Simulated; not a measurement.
# Geometry relaxation, with input and output: TaN

System: TaN (P-6m2, 2 atoms in the cell).
Method: DFT PBEsol, scalar-relativistic, plane waves, PAW, no spin polarisation.

The structure derives from an entry of the Crystallography Open Database. It belongs to a series of runs on one base structure; here: volume × 1.03, shape and atoms relaxed.

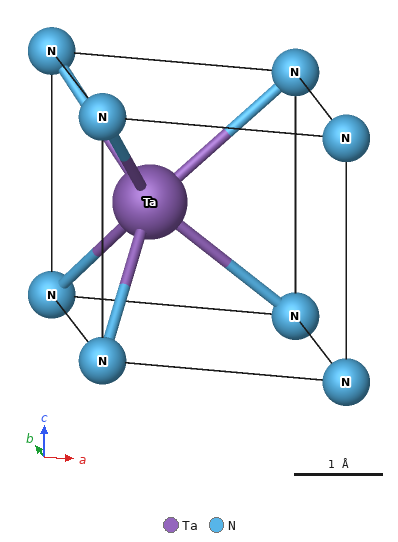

Fig. 1: The structure as given in the input (ball-and-stick view of the cell of the calculation, seen slightly off an axis). Near neighbours in the crystal (not all of them lie inside the picture): Ta has 6 N at 2.24 Å and 8 Ta at 2.90 to 2.95 Å; N has 6 Ta at 2.24 Å.

## Results in brief

| quantity | value |
| --- | --- |
| outcome | converged |
| space group (tolerance 0.01 Å) | P-6m2 (187) |
| electrons treated | 18 |
| free energy | −10187.6236 eV |
| Fermi energy | 19.710 eV |
| gap on the k-point mesh | none (metallic) |
| pressure | −10.04 GPa |
| final volume | 21.89 Å³ |
| largest force (length of the vector) at the end | under 0.001 eV/Å |
| final cell | a = 2.955 Å, b = 2.955 Å, c = 2.896 Å, α = 90.00°, β = 90.00°, γ = 120.00° |
| hardware | 1 thread of Arm Neoverse N1, 54 GiB of memory available, shared host |
| wall time | 67 s |
| peak memory | 0.4 GiB |

## Remarks

Spin–orbit coupling is left out, which matters for Ta. The cell is under a tension of 10.0 GPa at this level, so it is not at its volume of zero pressure.

## Input file
```yaml
crystal:
  lattice:
    - [2.9529413144, 0.0, 0.0]
    - [-1.4764706572, 2.5573221941, 0.0]
    - [0.0, 0.0, 2.8991525366]
  atoms:
    - { symbol: Ta, position: [0.3333333333, 0.6666666667, 0.5] }
    - { symbol: "N", position: [0.0, 0.0, 0.0] }
basis:
  ecutwfc: 420
kpoints:
  mp_grid: { grid: [18, 18, 14] }
hamiltonian:
  xc: pbesol
scf:
  occupations: { method: gaussian, width: 0.1 }
output:
  forces: true
  stress: true
  eigenvalues: true
relax:
  adjacent_minimum: "off"
  f_tol: 0.01
  max_steps: 30
  cell: { stress_tol: 0.1, fix: [volume] }
```

Run as:
```bash
dft run input.yaml --threads 1 --pin off --max-ram 2560MiB --backend cpu --events-out ev --progress --plain --runs-dir out
```

## Log
```
Engine: dft, aarch64-unknown-linux-gnu
Pseudopotentials: kind: paw
Pseudopotential: Ta, paw, valence charge 13, recommended cutoff 420 eV (normal), Ta.paw
Pseudopotential: N, paw, valence charge 5, recommended cutoff 420 eV (normal), N.paw
Functional definition: PBEsol
  exchange = pbesol_x
  correlation = pbesol_c
Crystal: 2 atoms, lattice volume = 21.893 Å³
Basis set: ecut = 420 eV, 405 PW (Γ), exchange–correlation on 40×40×40 points (8 copies of the dense FFT grid, shifted against one another)
Bands: 13, of which v1, the nominal top of the filled ones, is band 9 counted from 1 (8 counted from 0)
Symmetry: 12 space group operations
Space group: P-6m2 (ITA 187), of the structure as read, at distance tolerance 2.8e-5 Å
k-points: 296 of 4536 (time reversal used)
Non-local potential: Ta, projectors of the file, l = 0: 3, l = 1: 2, l = 2: 2, l = 3: 1
Non-local potential: N, projectors of the file, l = 0: 2, l = 1: 2, l = 2: 1
PAW form: soft (Blöchl's): semilocal exchange-correlation on the pseudo side does not see the compensation charge
PAW frozen core: Ta, regenerated for the run's functional, and the local potential with it (the file was generated under x = pbe(κ = 0.804, μ = 0.2195149727645171), c = pbe(β = 0.06672455060314922))
PAW frozen core: N, regenerated for the run's functional, and the local potential with it (the file was generated under x = pbe(κ = 0.804, μ = 0.2195149727645171), c = pbe(β = 0.06672455060314922))
PAW one-centre angular grid: Ta, 590 points (default); XC on 64 Gauss nodes
PAW one-centre angular grid: N, 110 points (default); XC on 64 Gauss nodes
Initial density: superposition of atomic densities (neutral atoms: chi_scale 0, normalization atom), corrected by the library's trained network
Initial wavefunctions: pseudopotential atomic-orbital guess
Functional: x = pbesol(κ = 0.804, μ = 0.12345679012345678), c = pbesol(β = 0.046)
SCF iter   1: F=—  HF=-10187.635109 eV  |F-HF|=—  |Δ(HF+E_count)|=         —  Δρ=1.67e-2  dr2=5.77e-2  ethr=1.77e-3  ⟨swp⟩=5.5  Hψ=19168  notcnv=0
preconditioner: auto → none  [metal: Δε(μ)=0.066 eV  Ē_g=10.819 eV  σ=0.100 eV  W_gap=0.36  n_scr=8 (ndim 8)  ℏωp=25.1 eV  f_vac=0.000  D(μ)=0.06/eV (n_scr^D=0)  sad-step TF]
SCF iter   2: F=—  HF=-10187.628692 eV  |F-HF|=—  |Δ(HF+E_count)|=   6.42e-3  Δρ=9.99e-3  dr2=2.42e-2  ethr=3.20e-4  ⟨swp⟩=1.0  Hψ=6218  notcnv=0
SCF iter   3: F=—  HF=-10187.623551 eV  |F-HF|=—  |Δ(HF+E_count)|=   5.14e-3  Δρ=1.01e-3  dr2=1.40e-4  ethr=1.34e-4  ⟨swp⟩=2.1  Hψ=5069  notcnv=0
SCF iter   4: F=—  HF=-10187.623486 eV  |F-HF|=—  |Δ(HF+E_count)|=   6.57e-5  Δρ=2.04e-4  dr2=5.90e-6  ethr=7.76e-7  ⟨swp⟩=2.2  Hψ=6229  notcnv=0
SCF iter   5: F=—  HF=-10187.623498 eV  |F-HF|=—  |Δ(HF+E_count)|=   1.21e-5  Δρ=1.70e-5  dr2=2.63e-8  ethr=3.28e-8  ⟨swp⟩=2.3  Hψ=5505  notcnv=0
SCF iter   6: F=-10187.623498 eV  HF=-10187.623498 eV  |F-HF|=2.35e-10  |Δ(HF+E_count)|=   4.74e-9  Δρ=2.96e-6  dr2=4.49e-10  ethr=1.46e-10  ⟨swp⟩=2.3  Hψ=14252  notcnv=0
the search or the solves at the SCF's close seem to have found levels that the self-consistency loop had missed (the run counts 1). By its estimate they hold under 1e-12 electrons; where the run keeps them, the occupations were computed again with them
SCF 1 converged in 6 iterations: F = -10187.623498 eV  dr2 = 4.49e-10
  greatest PAW one-centre occupation: 1.000 electrons in one spin orbital (limit 2), on the Ta atom at site 0 (counted from 0), in its partial waves of l = 0
relax step   1: F+E_penalty+E_count = -10187.62349771 eV  Δ(F+E_penalty+E_count) = +0.000e0 eV  max|allowed force component| = 5.551e-17 eV/Å  Δτ_max = 0.0000 Å  P = -10.086 GPa  Ω = 21.893 Å³  fix = [volume]  reactions: volume -10.086 GPa  (6 SCF iters, dr2 threshold 1.00e-7 eV, accepted)
Initial density: handed on by an earlier stage of this run
Initial wavefunctions: those handed on with the density
iter 1 solved again at ethr=4.99e-7 eV; its pass at ethr=3.10e-3 eV (dr2=8.99e-5 eV) is discarded
SCF iter   1: F=—  HF=-10187.623145 eV  |F-HF|=—  |Δ(HF+E_count)|=         —  Δρ=8.50e-4  dr2=1.53e-4  ethr=4.99e-7  ⟨swp⟩=2.2  Hψ=24156  notcnv=0
eigensolver tolerance schedule calibrated: the retry pair's looser diagonalisation under-reported the residual by θ = 0.41 (0.11/decade); ethr = c·dr2/N_el runs at the constant in force after the calibration composes with the one it found (an armed cap, an earlier calibration), c = 8.4e-2
preconditioner: auto → none  [metal: Δε(μ)=0.073 eV  Ē_g=10.908 eV  σ=0.100 eV  W_gap=0.39  n_scr=8 (ndim 8)  ℏωp=25.1 eV  f_vac=0.000  D(μ)=0.05/eV (n_scr^D=0)]
SCF iter   2: F=—  HF=-10187.623103 eV  |F-HF|=—  |Δ(HF+E_count)|=   4.19e-5  Δρ=2.71e-4  dr2=9.71e-6  ethr=4.99e-7  ⟨swp⟩=3.0  Hψ=6507  notcnv=0
iter 3 did not close the SCF: its close was put off for the readings that it lacked (scf_convergence_deferred on its scf_iter line)
SCF iter   3: F=-10187.623101 eV  HF=-10187.623101 eV  |F-HF|=7.62e-8  |Δ(HF+E_count)|=   2.37e-6  Δρ=5.77e-5  dr2=1.78e-7  ethr=4.54e-8  ⟨swp⟩=2.6  Hψ=5757  notcnv=0
iter 4 did not close the SCF: its close was put off for the readings that it lacked (scf_convergence_deferred on its scf_iter line)
SCF iter   4: F=-10187.623101 eV  HF=-10187.623101 eV  |F-HF|=5.02e-10  |Δ(HF+E_count)|=   9.09e-8  Δρ=3.65e-6  dr2=8.33e-10  ethr=8.31e-10  ⟨swp⟩=2.3  Hψ=6085  notcnv=0
iter 5 did not close the SCF: its close was put off for the readings that it lacked (scf_convergence_deferred on its scf_iter line)
SCF iter   5: F=-10187.623101 eV  HF=-10187.623101 eV  |F-HF|=0.00e0  |Δ(HF+E_count)|=  5.82e-10  Δρ=2.68e-7  dr2=4.74e-12  ethr=3.89e-12  ⟨swp⟩=2.4  Hψ=6260  notcnv=0
SCF iter   6: F=-10187.623101 eV  HF=-10187.623101 eV  |F-HF|=1.82e-12  |Δ(HF+E_count)|=    0.00e0  Δρ=3.79e-8  dr2=2.00e-13  ethr=1.00e-12  ⟨swp⟩=1.0  Hψ=8880  notcnv=0
SCF 2 converged in 6 iterations: F = -10187.623101 eV  dr2 = 2.00e-13
relax step   2: F+E_penalty+E_count = -10187.62310072 eV  Δ(F+E_penalty+E_count) = +3.970e-4 eV  max|allowed force component| = 9.252e-17 eV/Å  Δτ_max = 0.0000 Å  P = -9.926 GPa  Ω = 21.893 Å³  energy of the carried Pulay correction = -8.529e-6 eV  fix = [volume]  (6 SCF iters, dr2 threshold 2.00e-7 eV, rejected (line search))
iter 1 solved again at ethr=2.44e-7 eV; its pass at ethr=3.10e-3 eV (dr2=4.39e-5 eV) is discarded
SCF iter   1: F=—  HF=-10187.623607 eV  |F-HF|=—  |Δ(HF+E_count)|=         —  Δρ=5.86e-4  dr2=7.29e-5  ethr=2.44e-7  ⟨swp⟩=2.2  Hψ=23998  notcnv=0
preconditioner: auto → none  [metal: Δε(μ)=0.070 eV  Ē_g=10.903 eV  σ=0.100 eV  W_gap=0.38  n_scr=8 (ndim 8)  ℏωp=25.1 eV  f_vac=0.000  D(μ)=0.05/eV (n_scr^D=0)]
SCF iter   2: F=—  HF=-10187.623596 eV  |F-HF|=—  |Δ(HF+E_count)|=   1.17e-5  Δρ=1.88e-4  dr2=4.69e-6  ethr=2.44e-7  ⟨swp⟩=3.0  Hψ=6496  notcnv=0
SCF iter   3: F=—  HF=-10187.623594 eV  |F-HF|=—  |Δ(HF+E_count)|=   1.41e-6  Δρ=3.97e-5  dr2=8.49e-8  ethr=2.60e-8  ⟨swp⟩=2.6  Hψ=5565  notcnv=0
SCF iter   4: F=—  HF=-10187.623595 eV  |F-HF|=—  |Δ(HF+E_count)|=   3.54e-7  Δρ=2.54e-6  dr2=3.96e-10  ethr=4.72e-10  ⟨swp⟩=2.3  Hψ=5983  notcnv=0
iter 5 did not close the SCF: its close was put off for the readings that it lacked (scf_convergence_deferred on its scf_iter line)
SCF iter   5: F=-10187.623595 eV  HF=-10187.623595 eV  |F-HF|=1.82e-12  |Δ(HF+E_count)|=  2.60e-10  Δρ=1.83e-7  dr2=1.95e-12  ethr=2.20e-12  ⟨swp⟩=2.5  Hψ=6346  notcnv=0
SCF iter   6: F=-10187.623595 eV  HF=-10187.623595 eV  |F-HF|=9.09e-12  |Δ(HF+E_count)|=  7.28e-12  Δρ=2.08e-8  dr2=5.72e-14  ethr=1.00e-12  ⟨swp⟩=2.2  Hψ=11612  notcnv=0
SCF 3 converged in 6 iterations: F = -10187.623595 eV  dr2 = 5.72e-14
relax step   3: F+E_penalty+E_count = -10187.62359467 eV  Δ(F+E_penalty+E_count) = -9.697e-5 eV  max|allowed force component| = 1.110e-16 eV/Å  Δτ_max = 0.0000 Å  P = -10.038 GPa  Ω = 21.893 Å³  energy of the carried Pulay correction = -2.650e-6 eV  fix = [volume]  reactions: volume -10.038 GPa  (6 SCF iters, accepted)
Initial wavefunctions: pseudopotential atomic-orbital guess (no wavefunctions were taken with the density)
iter 1 solved again at ethr=9.54e-8 eV; its pass at ethr=3.10e-3 eV (dr2=1.72e-5 eV) is discarded
SCF iter   1: F=—  HF=-10187.623593 eV  |F-HF|=—  |Δ(HF+E_count)|=         —  Δρ=7.52e-6  dr2=1.40e-9  ethr=9.54e-8  ⟨swp⟩=3.1  Hψ=30405  notcnv=0
eigensolver tolerance schedule: the retry pair's looser diagonalisation over-reported the residual by 12228.22 of it (diagonalisation noise at 0.60 of the residual, at the tolerance the schedule requests for it); recorded, not acted on — ethr = c·dr2/N_el stays at c = 1.0e-1
SCF iter   2: F=—  HF=-10187.623609 eV  |F-HF|=—  |Δ(HF+E_count)|=   1.58e-5  Δρ=4.02e-6  dr2=4.74e-10  ethr=7.80e-12  ⟨swp⟩=3.1  Hψ=7869  notcnv=0
iter 3 did not close the SCF: its close was put off for the readings that it lacked (scf_convergence_deferred on its scf_iter line)
SCF iter   3: F=-10187.623609 eV  HF=-10187.623609 eV  |F-HF|=1.27e-10  |Δ(HF+E_count)|=  8.57e-10  Δρ=1.39e-6  dr2=4.11e-11  ethr=2.63e-12  ⟨swp⟩=2.6  Hψ=5328  notcnv=0
iter 4 did not close the SCF: its close was put off for the readings that it lacked (scf_convergence_deferred on its scf_iter line)
SCF iter   4: F=-10187.623609 eV  HF=-10187.623609 eV  |F-HF|=2.00e-11  |Δ(HF+E_count)|=  1.09e-10  Δρ=5.56e-7  dr2=7.18e-12  ethr=1.00e-12  ⟨swp⟩=1.0  Hψ=3848  notcnv=0
iter 5 did not close the SCF: its close was put off for the readings that it lacked (scf_convergence_deferred on its scf_iter line)
SCF iter   5: F=-10187.623609 eV  HF=-10187.623609 eV  |F-HF|=0.00e0  |Δ(HF+E_count)|=  2.18e-11  Δρ=1.18e-7  dr2=5.34e-13  ethr=1.00e-12  ⟨swp⟩=1.0  Hψ=3848  notcnv=0
iter 6 did not close the SCF: its close was put off for the readings that it lacked (scf_convergence_deferred on its scf_iter line)
SCF iter   6: F=-10187.623609 eV  HF=-10187.623609 eV  |F-HF|=5.46e-12  |Δ(HF+E_count)|=    0.00e0  Δρ=3.19e-8  dr2=1.95e-13  ethr=1.00e-12  ⟨swp⟩=1.0  Hψ=3848  notcnv=0
SCF iter   7: F=-10187.623609 eV  HF=-10187.623609 eV  |F-HF|=0.00e0  |Δ(HF+E_count)|=    0.00e0  Δρ=9.73e-9  dr2=2.01e-14  ethr=1.00e-12  ⟨swp⟩=1.9  Hψ=9172  notcnv=0
SCF 4 converged in 7 iterations: F = -10187.623609 eV  dr2 = 2.01e-14
relax step   4: F+E_penalty+E_count = -10187.62360872 eV  Δ(F+E_penalty+E_count) = -1.405e-5 eV  max|allowed force component| = 1.480e-16 eV/Å  Δτ_max = 0.0000 Å  P = -10.037 GPa  Ω = 21.893 Å³  fix = [volume]  reactions: volume -10.037 GPa  stress off target by 9.87e-3 GPa on what of the cell is left free  SCF on the basis re-selected at this cell (its energy is not comparable with the rows above)  (7 SCF iters)
```

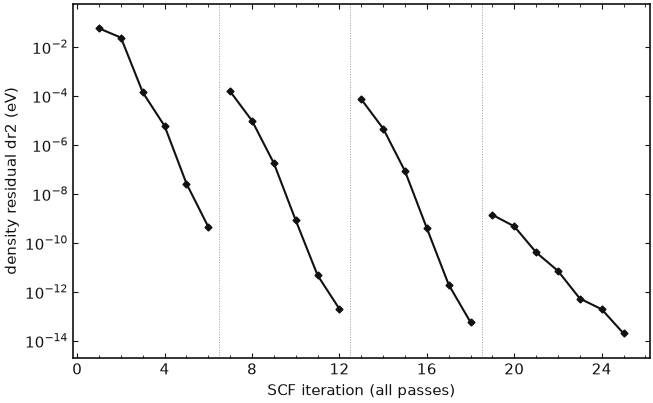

Fig. 2: Convergence of the self-consistent field: density residual dr2 against the SCF iteration. The dotted lines part the SCF passes of the relaxation: geometry steps, rejected trials and re-solves on a re-selected basis. The passes take 6, 6, 6 and 7 iterations.

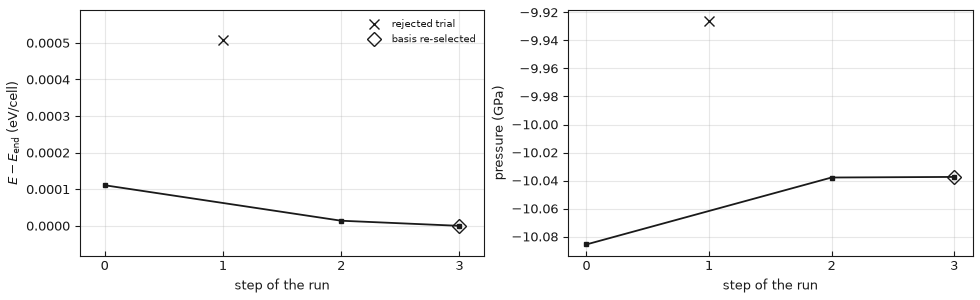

Fig. 3: Progress of the relaxation, step by step (the first geometry is step 0 here and step 1 in the log). The energy falls by 0.1 meV per cell of the calculation in 2 geometry steps. All forces vanish by symmetry, so only the cell relaxes. The pressure goes from −10.09 to −10.04 GPa. The line search rejected the trial step at point 1 (counted from 0) and went back. No atom moves by more than 0.005 Å relative to the cell. The space group stays P-6m2 (No. 187). A last SCF at the same geometry on a re-selected plane-wave basis shifts the energy by next to nothing (0.0 meV per cell of the calculation).

```
basis re-selected at this cell: Δ(F+E_penalty+E_count) = -1.405e-5 eV, ΔP = +0.000 GPa vs the last step (what re-selecting the basis moved, of the pressure what is left beyond the Pulay correction that the steps carried, after the strain that the cell walked since its last selection, with what the two solves' SCF thresholds leave and, on support functions, any second-order correction that the steps lacked; it is no measure of the basis error at this ecutwfc). This SCF's stress stands 9.87e-3 GPa from its target on what of the cell is left free (relax.cell.stress_tol is 1.00e-1 GPa) and its largest allowed force component is 1.48e-16 eV/Å (relax.f_tol is 1.00e-2 eV/Å): within both
SCF converged after 7 iterations
Free energy (F): -10187.623609 eV
Harris-Foulkes:  -10187.623609 eV  (|F-HF|=0.00e0)
Internal energy: -10187.623348 eV  (E = F + TS)
E sigma→0 (E₀):  -10187.623479 eV
Entropy (-TS):   -0.000260 eV (-0.130 meV/atom)
Fermi energy:    19.709866 eV
--- Per-component energies (eV) ---
  E_band       = -60.398142
  E_kinetic    = 497.639825
  E_local      = -615.354129  (includes V_loc(G=0)·N_el)
  E_nonlocal   = 62.243591
  E_hartree    = 205.468761
  E_xc         = -277.534100
  E_vxc        = -281.187345  (∫ρ·V_xc dr)
  E_paw        = -8395.121843  (= ΣΔE_a)
  E_vpaw       = -134.677807  (= ΣTr[D̂ρ^β])
  E_aug_tail   = 0.000203  (compensation charges beyond the density's cutoff)
  E_ewald      = -1665.207401
  E_core_change = 0.241745  (= ΣΔE_core)
  E_smearing   = -0.000260  (= −TS)
  E_closure    = 0.000000  (closes the sum)
  Σ components = -10187.623609   (vs F -10187.623609, Δ=0.00e0)
--- Forces (eV/Å), atoms counted from 1 ---
  atom   1  Ta     0.00000000     0.00000000     0.00000000
  atom   2  N      0.00000000     0.00000000     0.00000000
  max |Σ_I F_I| component: 1.04e-15 eV/Å
--- Stress (GPa, compression-positive) ---
      -10.032463       0.000000      -0.000000
        0.000000     -10.032463      -0.000000
       -0.000000      -0.000000     -10.047263
  P = ⅓ Tr σ = -10.0374 GPa (-100.374 kbar)
--- Band table (eV; the first three rows and the last of 296) ---
  k-point 0: bands = ["-48.6988", "-15.0452", "-14.7962", "-14.7962", "2.1303", "15.2183", "15.2183", "15.5853", "16.8366", "21.7996", "23.2522", "23.2522", "23.6302"]
  k-point 1: bands = ["-48.6964", "-15.0925", "-14.7924", "-14.7924", "2.2337", "15.1667", "15.2602", "15.2602", "17.1821", "21.9926", "22.5277", "22.5277", "24.1711"]
  k-point 2: bands = ["-48.6898", "-15.2232", "-14.7817", "-14.7817", "2.5302", "14.3094", "15.3788", "15.3788", "17.9041", "21.6284", "21.6284", "22.4982", "24.5161"]
  k-point 295: bands = ["-48.5730", "-15.6544", "-15.3808", "-15.3148", "4.1635", "11.6076", "13.2151", "15.8482", "19.3643", "24.0463", "24.6721", "26.3209", "27.1519"]
--- Relaxed structure (3 steps of the walk, 2 accepted, 1 SCFs on fresh bases) ---
  F+E_penalty+E_count = -10187.62360872 eV   max|allowed force component| = 1.480e-16 eV/Å   (the final SCF, on the basis selected at the relaxed cell)
  cell:  # Å, volume = 21.8933 Å³
    - [2.9547796272398505, 0.0, 0.0]
    - [-1.4773898136199253, 2.558914219774425, 0.0]
    - [0.0, 0.0, 2.895546249695187]
  atoms:
    - { symbol: Ta, position: [0.3333333333333333, 0.6666666666666666, 0.49999999999999994] }
    - { symbol: N, position: [-1.5407439555097887e-33, -2.7755575615628914e-17, 0.0] }
```

## Trajectory as extended XYZ (Å, eV, eV/Å), 4 frames, from step=1 to step=4
```
2
Lattice="2.9529 0.0000 0.0000 -1.4765 2.5573 0.0000 0.0000 0.0000 2.8992" Properties=species:S:1:pos:R:3:forces:R:3 step=1 energy=-10187.62350 pressure_GPa=-10.09
Ta    0.0000    1.7049    1.4496    0.0000   0.0000   0.0000
N     0.0000    0.0000    0.0000    0.0000   0.0000   0.0000
2
Lattice="2.9589 0.0000 0.0000 -1.4794 2.5625 0.0000 0.0000 0.0000 2.8875" Properties=species:S:1:pos:R:3:forces:R:3 step=2 energy=-10187.62310 pressure_GPa=-9.93 accepted=F
Ta    0.0000    1.7083    1.4438    0.0000   0.0000   0.0000
N     0.0000    0.0000    0.0000    0.0000   0.0000   0.0000
2
Lattice="2.9548 0.0000 0.0000 -1.4774 2.5589 0.0000 0.0000 0.0000 2.8955" Properties=species:S:1:pos:R:3:forces:R:3 step=3 energy=-10187.62359 pressure_GPa=-10.04
Ta    0.0000    1.7059    1.4478    0.0000   0.0000   0.0000
N     0.0000    0.0000    0.0000    0.0000   0.0000   0.0000
2
Lattice="2.9548 0.0000 0.0000 -1.4774 2.5589 0.0000 0.0000 0.0000 2.8955" Properties=species:S:1:pos:R:3:forces:R:3 step=4 energy=-10187.62361 pressure_GPa=-10.04
Ta    0.0000    1.7059    1.4478    0.0000   0.0000   0.0000
N     0.0000    0.0000    0.0000    0.0000   0.0000   0.0000
```
